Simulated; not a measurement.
Take the following structure.

```
CELL_PARAMETERS angstrom
5.19438 0.03467 0.00747
0.03467 5.10762 0.02131
0.00747 0.02131 4.99083
ATOMIC_POSITIONS crystal
O 0.75352 0.24600 0.24949
Hf 0.00000 0.00000 0.00000
O 0.25352 0.74600 0.24949
Hf 0.50000 0.50000 0.00000
O 0.25352 0.24600 0.74949
Hf 0.50000 0.00000 0.50000
O 0.25069 0.24464 0.24945
O 0.75352 0.74600 0.74949
O 0.75069 0.74464 0.24945
O 0.75069 0.24464 0.74945
Hf 0.00000 0.50000 0.50000
O 0.25069 0.74464 0.74945
```

Say what kind of structure these coordinates give.

Chemical formula HfO2. The cell has no symmetry but its translations (space group P1). It is a distorted form of a face-centred cubic structure, space group Fm-3m (No. 225) within 0.25 Å: fluorite (CaF₂ type). Cell content: 4 Hf, 8 O, that is 4 formula units. The polyhedra are HfO8 cubes; they share edges. O is surrounded by four Hf in a tetrahedral arrangement at 2.18 to 2.23 Å. Hf sits among eight O in a cubic arrangement at 2.18 to 2.23 Å. Some metal-metal contacts may not be counted. The bonds build a three-dimensional framework.

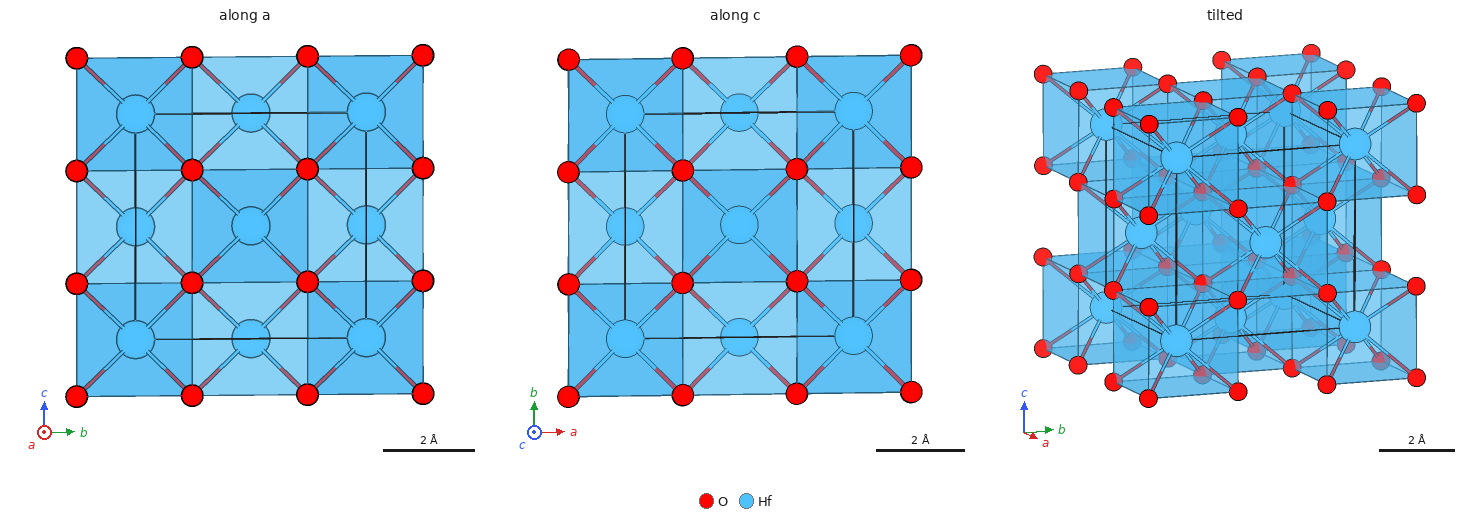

View along the a axis, along the c axis and slightly off an axis, drawn as a polyhedral model. Thin lines show the drawn cell (a repeat of the simulation cell), with boundary atoms drawn in all their periodic places. Some neighbours outside the box are added.

Origin of the cell: a structure as deposited in the Crystallography Open Database. The cell was then strained or its atoms displaced on purpose. It was run through an electronic-structure code as a DFT input.

Cost: the PBE single point behind this (3 atoms in its input) took 6.6 s on 2 threads of Arm Neoverse V2, with a peak memory of 0.46 GiB. The command was `dft run input.yaml --threads 2 --pin off --max-ram 5120MiB --backend cpu --events-out ev --progress --plain --runs-dir out`. The host was shared, so the time is rough. The program was a development build.
